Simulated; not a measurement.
# Single-point calculation of Ni2Ge (part 1 of 2)

System: Ni2Ge (Pnma, 12 atoms in the cell).
Method: DFT PBE, scalar-relativistic, plane waves, PAW, spin-polarised.

The structure derives from a Materials Project entry. It belongs to a series of runs on one base structure; here: structure listed in a database for this formula (Pnma, No. 62). Figures and captions count atoms from 1; the log counts them from 0 in places.

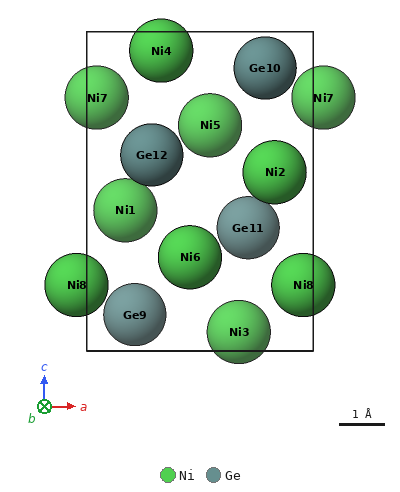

Fig. 1: The structure (spheres-only view of the cell of the calculation, along the b axis; atoms are numbered from 1 in the order of the input).

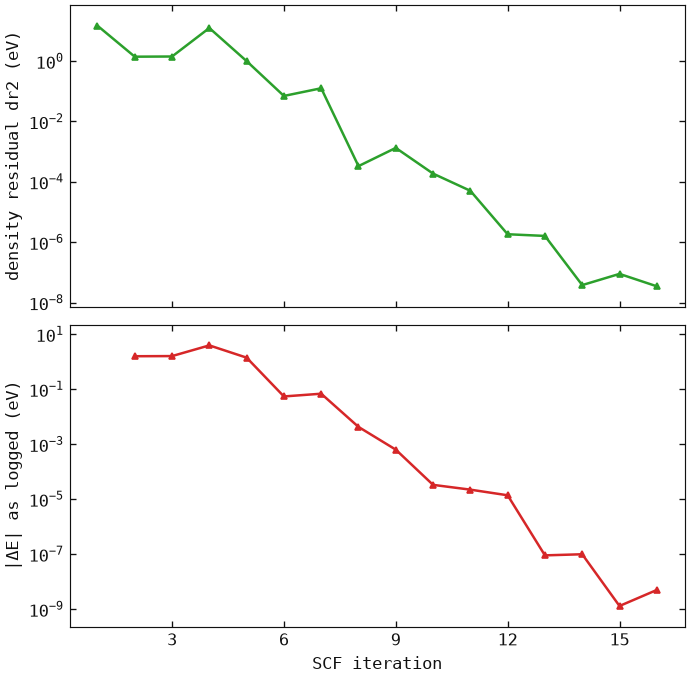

Fig. 2: Convergence of the self-consistent field: density residual dr2 and size of the energy change against the SCF iteration. The residual falls unevenly and jumps up by a factor of two or more 3 times on the way down.

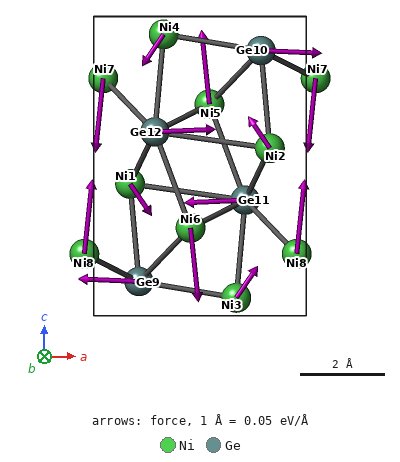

Fig. 3: Forces on the atoms as pink arrows (ball-and-stick view of the cell of the calculation, along the b axis; atoms are numbered from 1 in the order of the input). The largest act on Ni5, Ni6, Ni7, Ni8 (0.09 eV/Å); all 4 Ge atoms (0.07 eV/Å); Ni1, Ni2, Ni3, Ni4 (0.05 eV/Å). The geometry is not a stationary point of this energy.

These pictures come from the run below.

### Input
```yaml
crystal:
  lattice:
    - [5.09612578, 0.0, 0.0]
    - [0.0, 3.78795382, 0.0]
    - [0.0, 0.0, 7.17851986]
  atoms:
    - { symbol: Ni, position: [0.17095228, 0.75, 0.4404533], spin: 2.0 }
    - { symbol: Ni, position: [0.82904772, 0.25, 0.5595467], spin: 2.0 }
    - { symbol: Ni, position: [0.67095228, 0.75, 0.0595467], spin: 2.0 }
    - { symbol: Ni, position: [0.32904772, 0.25, 0.9404533], spin: 2.0 }
    - { symbol: Ni, position: [0.544515, 0.75, 0.70656487], spin: 2.0 }
    - { symbol: Ni, position: [0.455485, 0.25, 0.29343513], spin: 2.0 }
    - { symbol: Ni, position: [0.044515, 0.75, 0.79343513], spin: 2.0 }
    - { symbol: Ni, position: [0.955485, 0.25, 0.20656487], spin: 2.0 }
    - { symbol: Ge, position: [0.212596, 0.75, 0.11400951] }
    - { symbol: Ge, position: [0.787404, 0.25, 0.88599049] }
    - { symbol: Ge, position: [0.712596, 0.75, 0.38599049] }
    - { symbol: Ge, position: [0.287404, 0.25, 0.61400951] }
basis:
  ecutwfc: 420
kpoints:
  mp_grid: { grid: [4, 6, 4] }
hamiltonian:
  xc: pbe
scf:
  occupations: { method: gaussian, width: 0.1 }
  lower_state_search: "off"
output:
  forces: true
  stress: true
  eigenvalues: true
  populations: true
magnetization:
  spin_polarized: true
```

Run as:
```bash
dft run input.yaml --threads 4 --pin off --max-ram 10240MiB --backend cpu --events-out ev --progress --plain --runs-dir out
```

### The program's output
```
Engine: dft, x86_64-unknown-linux-gnu
Pseudopotentials: kind: paw
Pseudopotential: Ni, paw, valence charge 18, recommended cutoff 420 eV (normal), Ni.paw
Pseudopotential: Ge, paw, valence charge 14, recommended cutoff 420 eV (normal), Ge.paw
Functional definition: PBE
  parameter kappa = 0.804
  parameter beta = 0.06672455060314922
  exchange = pbe_x(kappa = kappa, mu = beta*pi^2/3)
  correlation = pbe_c(beta = beta)
Crystal: 12 atoms, lattice volume = 138.573 Å³
Basis set: ecut = 420 eV, 2719 PW (Γ), exchange–correlation on 72×54×96 points (8 copies of the dense FFT grid, shifted against one another)
Bands: 130, of which v1, the nominal top of the filled ones, is band 100 counted from 1 (99 counted from 0)
Symmetry: 8 space group operations
Space group: Pnma (ITA 62), of the structure as read, at distance tolerance 5.2e-5 Å
Magnetic group: BNS 62.441 (UNI 539), of the structure as read, at distance tolerance 5.2e-5 Å
k-points: 36 of 96
Non-local potential: Ni, projectors of the file, l = 0: 3, l = 1: 2, l = 2: 3, l = 3: 1
Non-local potential: Ge, projectors of the file, l = 0: 2, l = 1: 2, l = 2: 3, l = 3: 1
PAW form: soft (Blöchl's): semilocal exchange-correlation on the pseudo side does not see the compensation charge
PAW one-centre angular grid: Ni, 590 points (default); XC on 64 Gauss nodes
PAW one-centre angular grid: Ge, 590 points (default); XC on 64 Gauss nodes
Initial density: superposition of atomic densities (chi_scale 0.1, normalization cell)
Starting moments: Σ|m| = 16 μB on 8 of 12 sites
Initial wavefunctions: pseudopotential atomic-orbital guess
Functional: x = pbe(κ = 0.804, μ = 0.2195149727645171), c = pbe(β = 0.06672455060314922)
SCF iter   1: F=—  HF=-63898.600102 eV  |F-HF|=—  |Δ(HF+E_count)|=         —  Δρ=2.17e-1 (↑1.10e-1 ↓2.17e-1)  dr2=1.49e1  dr2_m=3.32e1  M=3.160 μB ∫|m|=4.568 μB  β_m=0.30  ethr=3.10e-3  ⟨swp⟩=5.1  Hψ=29866  notcnv=0  defer=135
preconditioner: auto → Kerker (q_TF=auto, 2.900 Å⁻¹)  [metal: Δε(μ)=0.012 eV  Ē_g=16.638 eV  σ=0.100 eV  W_gap=0.07  n_scr=52 (ndim 8)  ℏωp=36.8 eV  f_vac=0.000  D(μ)=5.33/eV (n_scr^D=44)]
spin=Collinear: Kerker preconditioning applied to the charge; magnetization (m = ρ↑ − ρ↓) channel mixes plain (no charge-response kernel on spin).
SCF iter   2: F=—  HF=-63896.995435 eV  |F-HF|=—  |Δ(HF+E_count)|=    1.60e0  Δρ=1.56e-1 (↑1.51e-1 ↓1.56e-1)  dr2=1.40e0  dr2_m=2.98e1  M=3.657 μB ∫|m|=5.414 μB  β_m=0.30  ethr=3.10e-3  ⟨swp⟩=2.6  Hψ=14038  notcnv=0  defer=1400
Mixer restart at iter 2: flushing history
spin-set hold released at iteration 2 (the charge has settled, or the pull on large starting moments outlasts its swing): the magnetisation degrees of freedom join the quasi-Newton model from the next iteration; the mixer history was flushed
SCF iter   3: F=—  HF=-63898.619190 eV  |F-HF|=—  |Δ(HF+E_count)|=    1.62e0  Δρ=1.28e-1 (↑1.12e-1 ↓1.28e-1)  dr2=1.42e0  dr2_m=1.81e1  M=3.104 μB ∫|m|=4.546 μB  β_m=0.62  ethr=7.02e-4  ⟨swp⟩=2.0  Hψ=10425  notcnv=0  defer=1400
SCF iter   4: F=—  HF=-63902.589984 eV  |F-HF|=—  |Δ(HF+E_count)|=    3.97e0  Δρ=7.24e-2 (↑7.24e-2 ↓5.15e-2)  dr2=1.25e1  dr2_m=3.96e-1  M=0.734 μB ∫|m|=1.238 μB  β_m=0.45  ethr=7.02e-4  ⟨swp⟩=3.9  Hψ=18028  notcnv=0  defer=1400
SCF iter   5: F=—  HF=-63901.170796 eV  |F-HF|=—  |Δ(HF+E_count)|=    1.42e0  Δρ=2.36e-2 (↑2.36e-2 ↓1.37e-2)  dr2=1.00e0  dr2_m=1.26e-1  M=0.359 μB ∫|m|=0.815 μB  β_m=0.38  ethr=7.02e-4  ⟨swp⟩=3.0  Hψ=19186  notcnv=0  defer=1431
SCF iter   6: F=—  HF=-63901.115844 eV  |F-HF|=—  |Δ(HF+E_count)|=   5.50e-2  Δρ=1.16e-2 (↑1.16e-2 ↓6.47e-3)  dr2=7.01e-2  dr2_m=7.74e-2  M=0.277 μB ∫|m|=0.681 μB  β_m=0.69  ethr=5.02e-4  ⟨swp⟩=2.0  Hψ=9380  notcnv=0  defer=1431
SCF iter   7: F=—  HF=-63901.185053 eV  |F-HF|=—  |Δ(HF+E_count)|=   6.92e-2  Δρ=8.48e-3 (↑8.48e-3 ↓4.61e-3)  dr2=1.26e-1  dr2_m=1.00e-2  M=0.108 μB ∫|m|=0.285 μB  β_m=0.85  ethr=3.51e-5  ⟨swp⟩=2.1  Hψ=11103  notcnv=0  defer=1431
SCF iter   8: F=—  HF=-63901.180770 eV  |F-HF|=—  |Δ(HF+E_count)|=   4.28e-3  Δρ=3.51e-4 (↑3.51e-4 ↓3.50e-4)  dr2=3.31e-4  dr2_m=4.11e-5  M=0.007 μB ∫|m|=0.020 μB  β_m=0.81  ethr=3.51e-5  ⟨swp⟩=2.0  Hψ=11469  notcnv=0  defer=1427
SCF iter   9: F=—  HF=-63901.181407 eV  |F-HF|=—  |Δ(HF+E_count)|=   6.37e-4  Δρ=7.42e-4 (↑5.17e-4 ↓7.42e-4)  dr2=1.33e-3  dr2_m=3.61e-5  M=0.008 μB ∫|m|=0.019 μB  β_m=0.81  ethr=1.66e-7  ⟨swp⟩=2.0  Hψ=16433  notcnv=0  defer=1422
SCF iter  10: F=—  HF=-63901.181374 eV  |F-HF|=—  |Δ(HF+E_count)|=   3.33e-5  Δρ=3.40e-4 (↑1.50e-4 ↓3.40e-4)  dr2=1.87e-4  dr2_m=1.82e-5  M=0.006 μB ∫|m|=0.012 μB  β_m=0.79  ethr=1.66e-7  ⟨swp⟩=2.0  Hψ=12848  notcnv=0  defer=1422
SCF iter  11: F=—  HF=-63901.181352 eV  |F-HF|=—  |Δ(HF+E_count)|=   2.23e-5  Δρ=1.14e-4 (↑1.14e-4 ↓1.13e-4)  dr2=5.04e-5  dr2_m=1.10e-6  M=0.002 μB ∫|m|=0.003 μB  β_m=0.90  ethr=9.33e-8  ⟨swp⟩=2.0  Hψ=12764  notcnv=0  defer=1422
SCF iter  12: F=—  HF=-63901.181338 eV  |F-HF|=—  |Δ(HF+E_count)|=   1.39e-5  Δρ=2.73e-5 (↑1.55e-5 ↓2.73e-5)  dr2=1.83e-6  dr2_m=8.58e-8  M=0.000 μB ∫|m|=0.001 μB  β_m=0.89  ethr=2.52e-8  ⟨swp⟩=1.1  Hψ=7988  notcnv=0  defer=1422
SCF iter  13: F=—  HF=-63901.181338 eV  |F-HF|=—  |Δ(HF+E_count)|=   9.04e-8  Δρ=2.29e-5 (↑2.29e-5 ↓1.52e-5)  dr2=1.61e-6  dr2_m=2.10e-8  M=0.000 μB ∫|m|=0.000 μB  β_m=0.95  ethr=9.14e-10  ⟨swp⟩=2.0  Hψ=10535  notcnv=0  defer=1422
iter 14 did not close the SCF: its close was put off for a magnetic moment that had not settled (scf_convergence_deferred on its scf_iter line)
SCF iter  14: F=-63901.181337 eV  HF=-63901.181338 eV  |F-HF|=4.65e-8  |Δ(HF+E_count)|=   9.92e-8  Δρ=5.02e-6 (↑2.94e-6 ↓5.02e-6)  dr2=3.78e-8  dr2_m=7.03e-9  M=-0.000 μB ∫|m|=0.000 μB  β_m=0.92  ethr=5.00e-11  ⟨swp⟩=8.9  Hψ=49464  notcnv=0
iter 15 did not close the SCF: its close was put off for a magnetic moment that had not settled (scf_convergence_deferred on its scf_iter line)
SCF iter  15: F=-63901.181337 eV  HF=-63901.181338 eV  |F-HF|=9.02e-8  |Δ(HF+E_count)|=   1.30e-9  Δρ=5.53e-6 (↑3.71e-6 ↓5.53e-6)  dr2=8.89e-8  dr2_m=1.29e-9  M=-0.000 μB ∫|m|=0.000 μB  β_m=0.96  ethr=1.89e-11  ⟨swp⟩=2.0  Hψ=25130  notcnv=0
SCF iter  16: F=-63901.181337 eV  HF=-63901.181338 eV  |F-HF|=3.60e-8  |Δ(HF+E_count)|=   4.97e-9  Δρ=3.10e-6 (↑2.54e-6 ↓3.10e-6)  dr2=3.45e-8  dr2_m=1.51e-10  M=-0.000 μB ∫|m|=0.000 μB  ethr=1.89e-11  ⟨swp⟩=2.0  Hψ=24705  notcnv=0
WARN: the starting moments were not kept: the SCF closed with an absolute magnetisation of 1.4e-5 μB, where they sum to 16 μB in size (8 sites). That is at most 0.1 of that sum. Measured as dr2_m measures the in/out step, that magnetisation stands 8.0e-11 eV from none, at or under the dr2_threshold of 1.0e-7 eV: it is no larger than a step whose dr2_m would equal this threshold. The system may hold no moment; this SCF shows only that its start led to no more than that. To try another start: raise the starting moments (crystal.atoms[].spin, magnetization.per_species, magnetization.initial_magnetization, or on a non-collinear deck that types none of these the spinor_matrix: blocks that start its atoms; where the total moment is fixed, keep their sum and leave initial_magnetization as it is; typed ones take the place of any that the run laid by itself, positive ones on a crystal's lanthanoids without a Hubbard term where scf.initial_density.shell_occupations: [] is typed) or, if the notice of its spin-set hold's release reads "site moments contracting" or "site moments show no strong build", lengthen the hold (scf.mixing.spin_hold: { on: { confirm: 4 } }). Each may lead to a state that holds a moment. A second SCF, from the converged charge density, with the starting moments and any scf.initial_density.shell_occupations laid on it anew, would have followed, and was not run: the deck does not ask for one (magnetization.retry_lost_moments is false, the default). To let it run, set magnetization.retry_lost_moments: true and run the deck again, where that key's refused combinations let it; where memory then withholds it, that run's warning says so.
SCF 1 converged in 16 iterations: F = -63901.181337 eV  dr2 = 3.45e-8
  greatest PAW one-centre occupation: 1.001 electrons in one spin orbital (limit 2), on the Ni atom at site 5 (counted from 0), in its partial waves of l = 1
SCF converged after 16 iterations
Magnetization: -0.0000 μB (100.0000 up, 100.0000 down)
Absolute magnetization: 0.0000 μB (∫|ρ↑−ρ↓|, with the PAW one-centre terms)
Spin contamination: 0.0000 ħ² per cell (⟨S²⟩ above its minimum at these occupations)
Per-site moments (μB) at R_I (Å): [(6.2594572128588e-7, 0.9666542366013281), (6.259457211985539e-7, 0.966654236601328), (6.259457213451108e-7, 0.966654236601328), (6.259457212171751e-7, 0.9666542366013278), (-2.3673909986007748e-6, 0.9887442837166333), (-2.367390999066047e-6, 0.9887442837166333), (-2.3673909988571594e-6, 0.9887442837166333), (-2.367390998923101e-6, 0.9887442837166333), (4.634742946345248e-9, 0.9666542366013278), (4.634742791370832e-9, 0.966654236601328), (4.634743242212737e-9, 0.966654236601328), (4.634742964089213e-9, 0.9666542366013281)]
Free energy (F): -63901.181337 eV
Harris-Foulkes:  -63901.181338 eV  (|F-HF|=3.60e-8)
Internal energy: -63901.152142 eV  (E = F + TS)
E sigma→0 (E₀):  -63901.166740 eV
Entropy (-TS):   -0.029195 eV (-2.433 meV/atom)
Fermi energy:    18.204411 eV
```

The PBE single point behind this (12 atoms in its input) needed 20 s on 4 threads of Intel Xeon 6975P-C (Granite Rapids), with a peak memory of 1.3 GiB. The host was shared, so the time is rough. The program was a development build.
